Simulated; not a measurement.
# Mo14S27 (cell charge −1, with a compensating background) (cell with a defect): what the fields show

Input file:

```
crystal:
  lattice:
    - [6.2827767681, -5.4410442775, 0.0]
    - [1.5706941834, 8.1615664263, 0.0]
    - [0.0, 0.0, 12.5850876774]
  atoms:
    - { symbol: Mo, position: [0.1906371679, 0.2385022128, 0.2495173737] }
    - { symbol: Mo, position: [0.9049111316, 0.3813300079, 0.250024937] }
    - { symbol: Mo, position: [0.6192045154, 0.524229475, 0.2500316669] }
    - { symbol: Mo, position: [0.3335108792, 0.6670027419, 0.2500250566] }
    - { symbol: Mo, position: [0.0478262592, 0.809956675, 0.2500369199] }
    - { symbol: Mo, position: [0.7621361877, 0.9528605102, 0.250031394] }
    - { symbol: Mo, position: [0.4762827797, 0.095642848, 0.2500283627] }
    - { symbol: Mo, position: [0.961402844, 0.1959252455, 0.7492434575], spin: 0.333 }
    - { symbol: Mo, position: [0.6644257604, 0.3326984116, 0.7490580995] }
    - { symbol: Mo, position: [0.3766444302, 0.4719265607, 0.7503534868], spin: 0.333 }
    - { symbol: Mo, position: [0.0967957852, 0.6180490963, 0.749024671] }
    - { symbol: Mo, position: [0.8114232549, 0.76503964, 0.7490062809] }
    - { symbol: Mo, position: [0.5241683591, 0.905173421, 0.7469152032] }
    - { symbol: Mo, position: [0.237540726, 0.0531014988, 0.7514007083], spin: 0.333 }
    - { symbol: S, position: [0.9086818618, 0.3790863012, 0.6263739098] }
    - { symbol: S, position: [0.613562807, 0.5207046747, 0.626342576] }
    - { symbol: S, position: [0.3309497648, 0.6577905615, 0.6251082872] }
    - { symbol: S, position: [0.0503172436, 0.8158910994, 0.626299381] }
    - { symbol: S, position: [0.771537217, 0.9594004839, 0.6251088272] }
    - { symbol: S, position: [0.4700150867, 0.0984000773, 0.6251501763] }
    - { symbol: S, position: [0.9529598397, 0.1910139158, 0.3736773742] }
    - { symbol: S, position: [0.6667417279, 0.3337096305, 0.373957934] }
    - { symbol: S, position: [0.380825077, 0.4761694132, 0.3736792237] }
    - { symbol: S, position: [0.0954394008, 0.6193898968, 0.3739535252] }
    - { symbol: S, position: [0.8097571125, 0.7624005709, 0.3739619609] }
    - { symbol: S, position: [0.5239690376, 0.9051627248, 0.3739705654] }
    - { symbol: S, position: [0.2381341791, 0.048323791, 0.3736864951] }
    - { symbol: S, position: [0.1907945149, 0.2385439992, 0.8754829194] }
    - { symbol: S, position: [0.9042507544, 0.3788385739, 0.8730697936] }
    - { symbol: S, position: [0.6176384872, 0.525212318, 0.873030328] }
    - { symbol: S, position: [0.3366805071, 0.6670913607, 0.8723137595] }
    - { symbol: S, position: [0.0506866957, 0.8118265183, 0.8730300362] }
    - { symbol: S, position: [0.7621781616, 0.9557129145, 0.8723410995] }
    - { symbol: S, position: [0.4735980414, 0.0926998434, 0.8722956726] }
    - { symbol: S, position: [0.9522674552, 0.1908358375, 0.1259019109] }
    - { symbol: S, position: [0.6668443922, 0.3337468586, 0.1261363532] }
    - { symbol: S, position: [0.3813513555, 0.4768610844, 0.1259062726] }
    - { symbol: S, position: [0.0954052294, 0.6194730125, 0.1261454177] }
    - { symbol: S, position: [0.8096951954, 0.7623083101, 0.12615441] }
    - { symbol: S, position: [0.523972804, 0.9051696706, 0.1261830302] }
    - { symbol: S, position: [0.2383062345, 0.0478120226, 0.1259070106] }
  host:
    lattice:
      - [3.1413883816, 2.8e-09, 0.0]
      - [-1.5706941933, 2.7205221402, 0.0]
      - [0.0, 0.0, 12.5850876774]
    atoms:
      - { symbol: Mo, position: [0.6666666667, 0.3333333333, 0.25] }
      - { symbol: Mo, position: [0.3333333333, 0.6666666667, 0.75] }
      - { symbol: S, position: [0.6666666667, 0.3333333333, 0.6261196756] }
      - { symbol: S, position: [0.3333333333, 0.6666666667, 0.3738803244] }
      - { symbol: S, position: [0.6666666667, 0.3333333333, 0.8738803244] }
      - { symbol: S, position: [0.3333333333, 0.6666666667, 0.1261196756] }
total_charge: -1
basis:
  ecutwfc: 420
  xc_grid: 2
kpoints:
  mp_grid: { grid: [2, 2, 2], shift: [0.0, 0.0, 0.0] }
hamiltonian:
  xc: pbesol
scf:
  occupations: { method: gaussian, width: 0.01 }
output:
  forces: true
  stress: false
  eigenvalues: true
  populations: true
  charged_corrections:
    defect_position: [0.19047619, 0.23809524, 0.62611968]
    epsilon: [[14.9804, 0.0, 0.0], [0.0, 14.9804, 0.0], [0.0, 0.0, 6.0416]]
  write_density: true
  write_potential: true
  elf: true
  volumetric_format: npy
magnetization:
  spin_polarized: true
relax:
  adjacent_minimum: "off"
  f_tol: 0.025
  max_steps: 45
```

Run with:

```sh
dft run input.yaml --threads 4 --pin off --max-ram 8192MiB --backend cpu --events-out ev --progress --plain --runs-dir out
```

The fields are those of the relaxed geometry.

Spin-polarised.

Level of theory: DFT PBEsol, scalar-relativistic, plane waves, PAW.

Core electrons are frozen (PAW), and the valence fields are smoothed inside the atomic spheres.

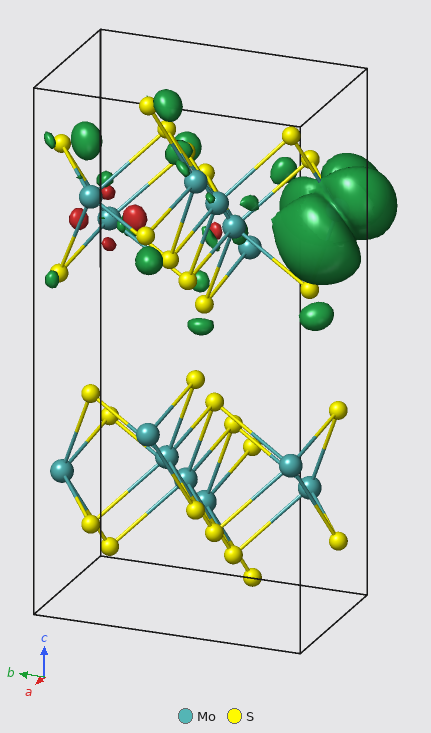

Figure 1. Isosurfaces of the magnetisation density (up minus down) at +0.008 (green) and −0.008 e/Å³ (red), seen at an oblique angle. Sticks mark near contacts.

### Describe the spin distribution.

The largest spin moments sit on Mo: +0.3 μB in one cell of 41 atoms: with much of the spin spread outside that site. The cell of the calculation (41 atoms) carries 1.0 μB of net spin moment.

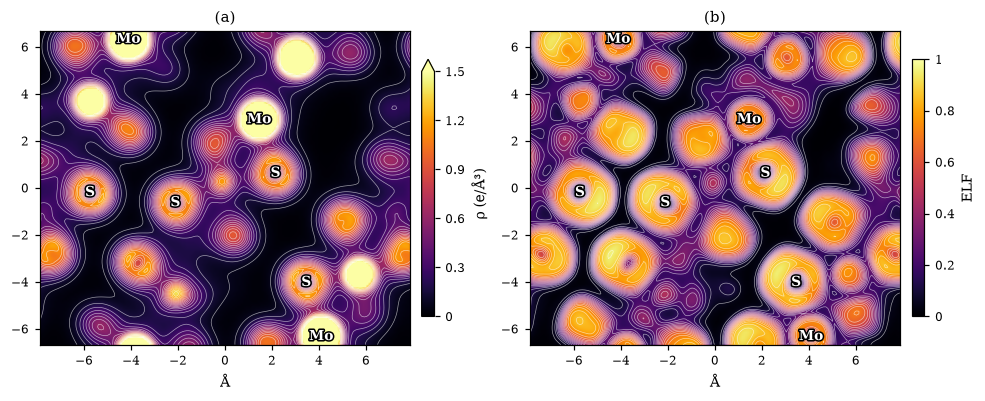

Figure 2. (a) valence electron density; (b) electron localisation function on the (111) plane of the calculation cell.

### Interpret the plot.

The section cuts through Mo and S sites. Atoms just off the plane (Mo, 0.3 Å away and S, 0.4 Å away) can leave unmarked features too. Mo–S (2.38 Å): ρ is about 0.63 e/Å³ halfway; the ELF peaks at about 0.85 in the valence shell of S, 0.8 Å from its nucleus, and is about 0.45 at the midpoint. Mo–S (2.39 Å): the density is about 0.62 e/Å³ at the midpoint; the ELF peaks at about 0.85 in the valence shell of S, 0.8 Å from its nucleus, and is about 0.45 at the midpoint. Between the atoms the lowest density in this plane is 0.005 e/Å³. The features right at Mo lie inside the PAW spheres, where the map follows smoothed inner orbitals and isn't to be read closely.

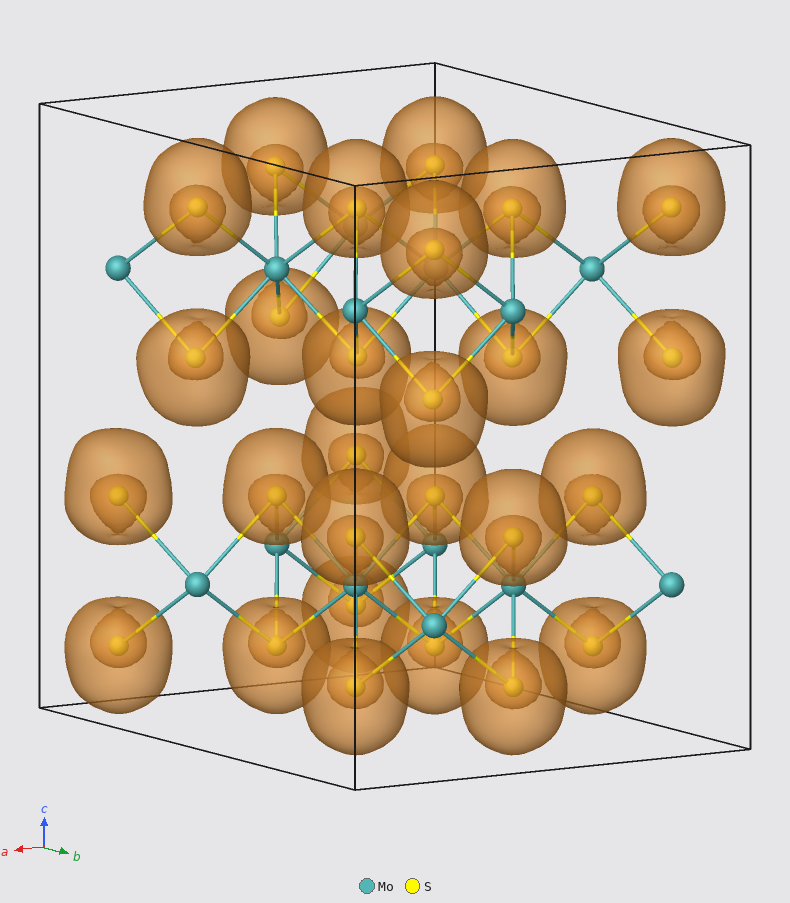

Figure 3. Isosurface of the electron localisation function at 0.7 (orange), seen at an oblique angle. Only the valence region is drawn (cores and ρ < 0.01 e/Å³ removed). Sticks mark near contacts.

### What do the ELF domains correspond to?

The ELF exceeds this value in 27 regions wrapped around S (the valence shell of each), counted in one cell of 41 atoms. Any copies at cell faces, edges or corners count once. Profiles from the grid: Mo–S (2.36 Å): the ELF peaks at about 0.85 in the valence shell of S, 0.8 Å from its nucleus, and is about 0.45 at the midpoint. Mo–S (2.40 Å): the ELF peaks at about 0.85 in the valence shell of S, 0.8 Å from its nucleus, and is about 0.45 at the midpoint.

Run time: the PBEsol relaxation behind this (41 atoms in its input) took 28 min of wall time on 4 threads of Arm Neoverse N1, with a peak memory of 4.6 GiB. The machine was shared, and the program was a development build.
